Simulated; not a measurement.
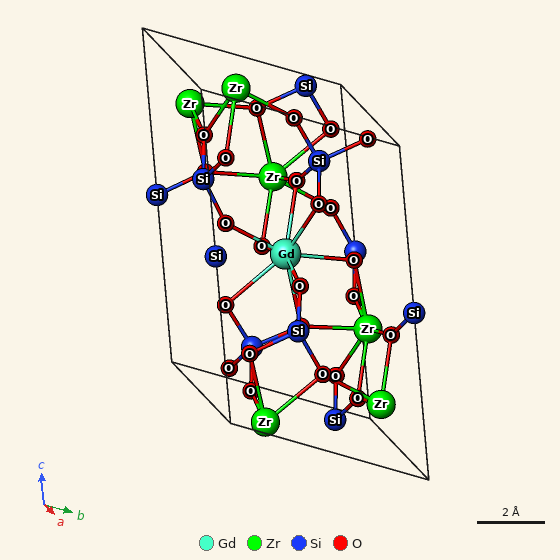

The crystal in a ball-and-stick representation, seen slightly off an axis. The edges of the supercell are marked. The host is ZrSiO4, in a cell of 36 sites, and the cell is neutral.

Spot the defect.

Answer. Gadolinium on a zirconium site (a substitutional impurity). It is bonded to eight O at about 2.2 to 2.4 Å. Some metal-metal contacts may not be counted.

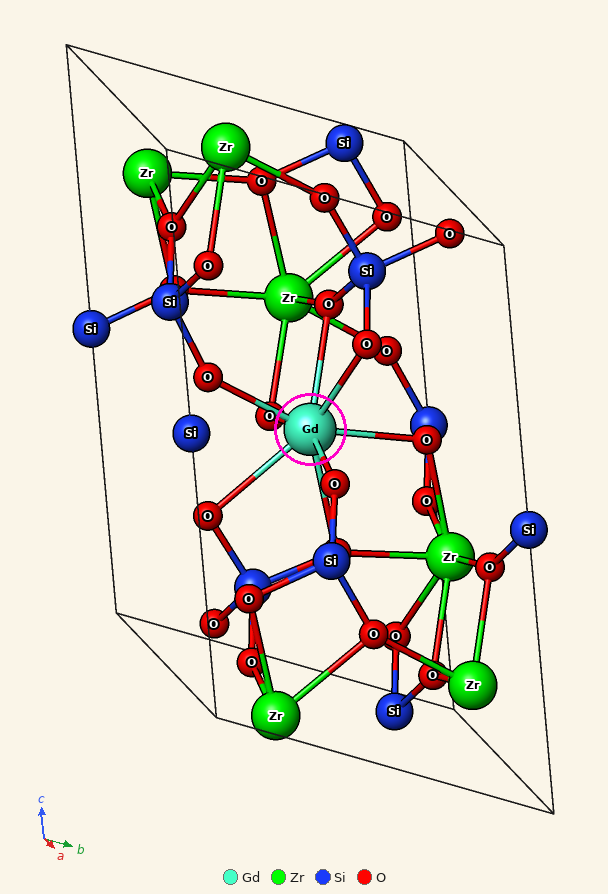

The same cell with a ring at the defect's site.

The atoms were relaxed in the host's cell with DFT PBEsol, scalar-relativistic, plane waves, PAW.

Cost: the PBEsol relaxation behind this (36 atoms in its input) needed 50 s of wall time on 8 threads of Arm Neoverse V1, with a peak memory of 2.2 GiB. The machine was shared with other jobs. The program was a development build.
